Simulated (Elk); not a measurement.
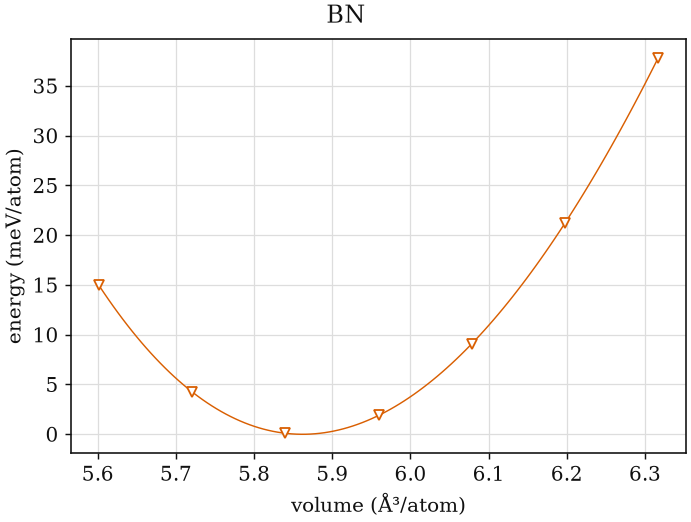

Computed with Elk 11.2.3 (patched build): all-electron LAPW DFT, no spin polarisation; energies at scaled volumes of the given cell, shape and fractions fixed, counted from the fit's minimum, third-order Birch-Murnaghan fit. Level: PBEsol.

- k mesh: 13×13×13
- occupations: Fermi–Dirac
- smearing width: 0.05 eV
- potentials: APW+lo converged
- program settings: rgkmax 10

Starting cell:
```cif
data_structure
_symmetry_space_group_name_H-M 'P 1'
_symmetry_Int_Tables_number 1
_cell_length_a 2.5640
_cell_length_b 2.5640
_cell_length_c 2.5640
_cell_angle_alpha 60.000
_cell_angle_beta 60.000
_cell_angle_gamma 60.000
_cell_volume 11.92
loop_
_atom_site_label
_atom_site_type_symbol
_atom_site_fract_x
_atom_site_fract_y
_atom_site_fract_z
_atom_site_occupancy
N1 N 0.25000 0.25000 0.25000 1
B1 B 0.00000 0.00000 0.00000 1
```

Caption: Energy against volume for BN, space group F-43m (No. 216).

A third-order Birch–Murnaghan fit gives V0 = 5.86 Å³/atom, B0 = 386 GPa and B′ = 3.7. The energy is 14.95 meV/atom at volume 5.6017 Å³/atom and 37.80 meV/atom at 6.3168 Å³/atom; the lowest computed point is at volume 5.8401 Å³/atom (0.10 meV/atom).

The PBEsol equation of state behind this (2 atoms in its input) took 51 min on 2 threads of Arm Neoverse V2. The command was `OMP_NUM_THREADS=2 elk`. The host was shared with other jobs, which can slow a run.
